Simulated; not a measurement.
System: YN, space group P6_3/mmc (No. 194), 4 atoms in the cell, relaxed with r2SCAN.

```
Y N
1.0
     4.01900    0.00000    0.00000
    -2.00950    3.48056    0.00000
     0.00000    0.00000    4.90399
Y N
2 2
Direct
  0.33333 0.66667 0.75000
  0.66667 0.33333 0.25000
  0.33333 0.66667 0.25000
  0.66667 0.33333 0.75000
```

Level of theory: PBE, built-in PAW set, no spin polarisation, no spin-orbit coupling, 12×12×6 k mesh, 420 eV cutoff, Fermi-Dirac smearing of 0.02 eV.

What will the band structure look like? The path is Γ–M–K–Γ–A–L–H–A|L–M|H–K.

The bands leave a gap. The gap along this path is 0.72 eV and indirect, from the valence-band top at Γ to the conduction-band bottom at K; the smallest direct gap is 0.99 eV, at K. The top valence level at Γ is a single band, not degenerate (spin aside). The direct gaps are 2.64 eV at M, 1.91 eV at Γ and 3.71 eV at H.

LDA, GGA and most meta-GGA functionals understate gaps. The usual form of YN is rocksalt.

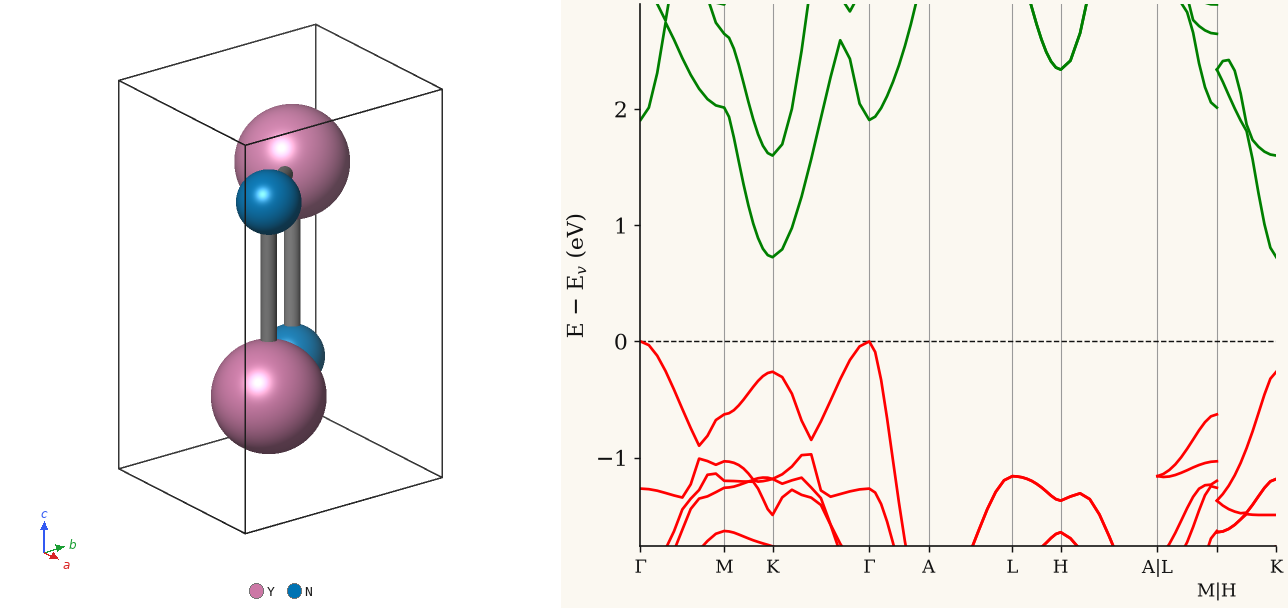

Band structure, beside the structure. Energies are counted from the top of the valence band.

Timing: the PBE band structure behind this (4 atoms in its input) needed 4.8 s of wall time on 2 threads of Arm Neoverse V1, with a peak memory of 0.38 GiB. Launch command: `dft run input.yaml --threads 2 --pin off --max-ram 2211MiB --backend cpu --events-out ev --progress --plain --runs-dir out`. The host was shared, and the program was a development build.
